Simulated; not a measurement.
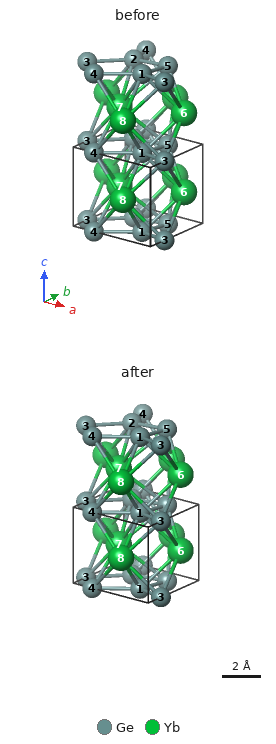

The structure of a crystal of Yb3Ge5 (set up in P-62m) before (top) and after (bottom) a relaxation, at one scale.

A ball-and-stick model of the cell of the calculation, repeated 1 × 1 × 2 with one cell outlined, seen slightly off an axis.

Computed with DFT PBEsol, scalar-relativistic, plane waves, PAW. Set-up: plane-wave cutoff 420 eV; k-point mesh 6 × 6 × 8; occupations gaussian; smearing width 0.05 eV; no spin polarisation; cell and atoms relaxed; force threshold 0.005 eV/Å; at most 80 steps.

### Describe what moved and what it gained.

After 4 accepted moves (5 points after the start) the energy has fallen by 40.3 meV per atom. Largest force component: 0.14 eV/Å at the start, 0.0023 eV/Å at the end. The pressure goes from −4.79 to −0.01 GPa. The SCF was repeated once at an unchanged geometry on a basis and grid sized afresh for the cell, which shifted the energy by 0.4 meV per atom at most. The largest moves relative to the cell, 0.11 Å, are those of Ge3, Ge4 and Ge5. Ge5 goes along [1 1 0]. By element the largest moves are Ge 0.11 Å, Yb 0.03 Å. The volume changes by −9.6 %, with a = b 6.974 → 6.766 Å (−3.0 %), c 4.314 → 4.144 Å (−4.0 %). Among the contacts that change: Ge1–Yb6 3.114 → 2.997 Å, Ge3–Yb6 3.386 → 3.331 Å, Ge1–Ge3 2.581 → 2.572 Å. The space group stays P-62m (No. 189).

Limits of the set-up: 4f states are treated without a Hubbard U.

The PBEsol cell relaxation behind this (8 atoms in its input) needed 90 s on 8 threads of Arm Neoverse V1, with a peak memory of 1.2 GiB. The command was `dft run input.yaml --threads 8 --pin off --max-ram 14336MiB --backend cpu --events-out ev --progress --plain --runs-dir out`. The host was shared, and the program was a development build.
